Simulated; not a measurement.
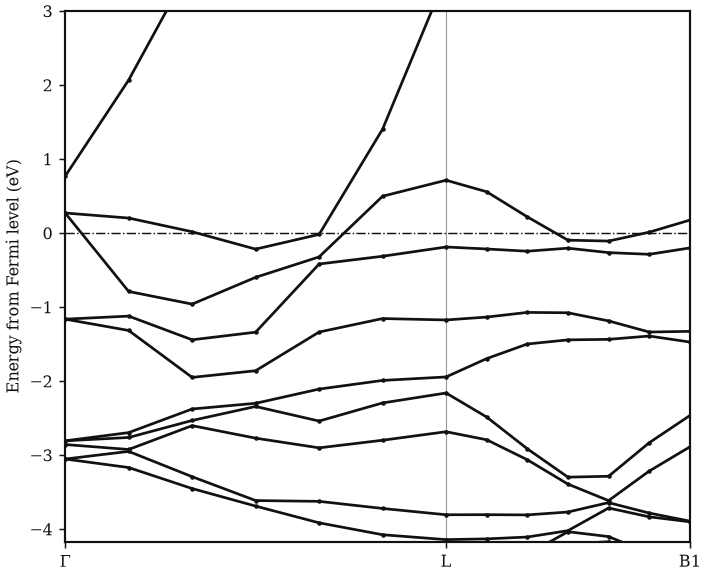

Band structure of RhPd, space group R-3m, 2 atoms in the primitive cell (a = 2.758 Å, c = 13.486 Å (hexagonal axes)). Computed with an electronic-structure code: PBEsol, all-electron LAPW, no spin polarisation, no spin-orbit coupling, 11×11×11 k mesh, Fermi-Dirac smearing of 0.05 eV. Energies are counted from the Fermi level.

A metal: 2 bands cross the Fermi level along this path. Bands cross the Fermi level on every line of the path. At B1 the nearest levels lie 0.20 eV below and 0.17 eV above the Fermi level.

With so many states at the Fermi level a magnetic or distorted state may lie lower. The cell is at −12 GPa in this functional. The cell comes from a database of computed structures, and whether it is the stable form of this composition wasn't checked. Bands are joined in order of energy, so crossings between the computed points show as kinks or gaps. In reduced coordinates of the cell that was run, L is (0.5, 0, 0) and B1 is (0.5, 0.188, −0.188).

The PBEsol band structure behind this (2 atoms in its input) needed 2.5 min of wall time on one thread of Intel Xeon at 2.5 GHz (Skylake/Cascade Lake), with a peak memory of 0.64 GiB. The host was shared, so the time is rough. The program was a development build.
